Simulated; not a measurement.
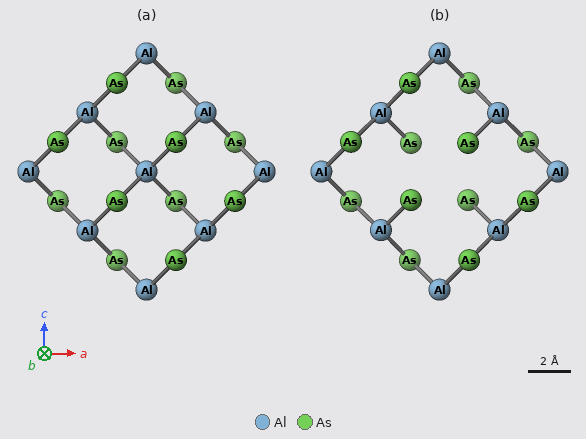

Left: perfect AlAs. Right: the same region with one point defect, after relaxing the atoms in a supercell of 32 sites. A ball-and-stick model of the atoms within 6.0 Å of one point, in a slice 5.0 Å thick across the line of sight, seen along the b axis.

Computed with DFT PBE, scalar-relativistic, plane waves, PAW. Set-up: plane-wave cutoff 420 eV; k-point mesh 3 × 3 × 3; occupations gaussian; smearing width 0.01 eV; collinear spin. The cell is small and the k-mesh coarse, so the numbers are rough. The axes drawn are those of the host's conventional cell.

> Which defect is it?

An aluminium atom is taken out (a vacancy).

The charge state of the cell is 0.

> What does the relaxation do around it?

Around the empty Al site the host had 4 As at 2.48 Å; after relaxation the nearest atoms are 4 As at 2.40 Å. Of the host's atoms, an arsenic atom moves furthest from its site, by 0.08 Å. Relaxing the atoms from the host's sites lowers the energy by 0.05 eV. At a tolerance of 0.02 Å the relaxed supercell has space group I-43m.

Wall-clock times, where recorded: PBE single point (32 atoms), 26 s; PBE relaxation (31 atoms), 2.9 min. They ran on 4 threads of Intel Xeon at 2.5 GHz (Skylake/Cascade Lake). This isn't a like-for-like benchmark. The machines were shared, and the program was a development build.
